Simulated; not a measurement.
The structure in question:

```
Sc Co
1.0
     6.24020    0.00000    0.00000
     0.00000    6.24020    0.00000
     0.00000    0.00000    5.57176
Sc Co
8 4
Direct
  0.17714 0.67714 0.00000
  0.32286 0.17714 0.00000
  0.32286 0.82286 0.50000
  0.17714 0.32286 0.50000
  0.67714 0.17714 0.50000
  0.82286 0.67714 0.50000
  0.82286 0.32286 0.00000
  0.67714 0.82286 0.00000
  0.00000 0.00000 0.25000
  0.00000 0.00000 0.75000
  0.50000 0.50000 0.75000
  0.50000 0.50000 0.25000
```

Question: Say what kind of structure these coordinates give.

Answer: Formula: Sc₂Co. The structure has I4/mcm (No. 140) symmetry and a body-centred tetragonal lattice. With Z = 4, the cell contains 8 Sc, 4 Co.

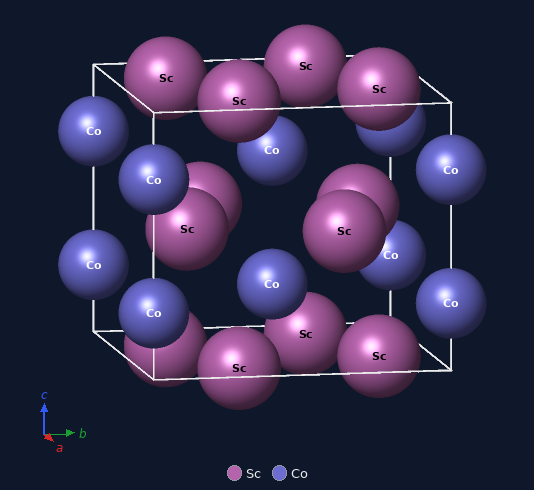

The image is a spheres-only drawing of a crystal, viewed slightly off an axis. Thin lines show the conventional unit cell, with boundary atoms drawn in all their periodic places. Colours: scandium pink, cobalt blue.

It goes back to a structure based on an entry of the Crystallography Open Database. It was relaxed at fixed volume with DFT PBE, scalar-relativistic, plane waves, PAW.

The PBE fixed-volume relaxation behind this (6 atoms in its input) needed 85 s of wall time on one thread of Intel Xeon Platinum 8488C (Sapphire Rapids). Launch command: `dft run input.yaml --threads 1 --pin off --max-ram 2560MiB --backend cpu --events-out ev --progress --plain --runs-dir out`. The host was shared, and the program was a development build.
